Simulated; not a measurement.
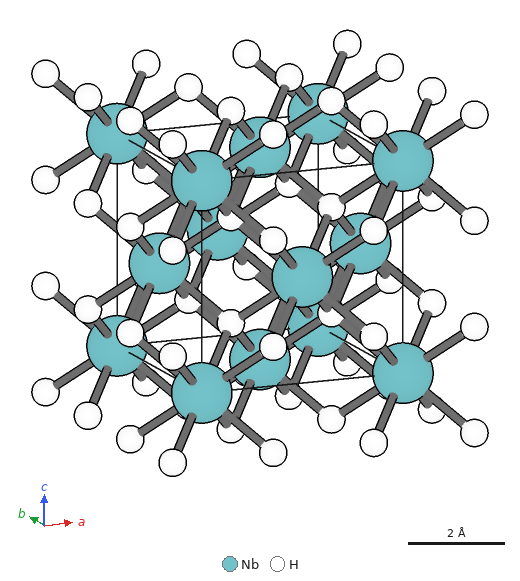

The starting point is a crystal of NbH₂ (set up in Fm-3m). A ball-and-stick model of the conventional cell (2 times the calculation's cell), seen slightly off an axis. Lengths and directions refer to the drawn axes.

Method: DFT PBE, scalar-relativistic, plane waves, PAW. Settings: plane-wave cutoff 420 eV; k-point mesh 12 × 12 × 8; occupations gaussian; smearing width 0.1 eV; no spin polarisation.

Change: Equal strain along all axes, −4.5 %, is applied. Symmetry leaves the atoms no freedom, so this is a single point.

> Predict the response.

It costs 92.4 meV per atom. The pressure goes from 0.0 to 32.7 GPa. All forces vanish by symmetry. Among the bonded contacts that change: H–Nb 1.974 → 1.886 Å. The space group stays Fm-3m (No. 225).

The changed structure in the same view:

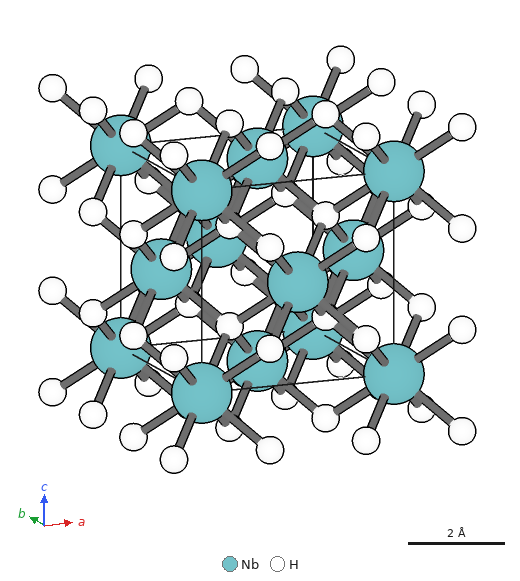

Time and hardware: of two of the runs behind this (PBE single point; inputs of 6 atoms), the shorter took 5.7 s of wall time and the longer 11 s, on one thread (processor not recorded). The program was a development build.
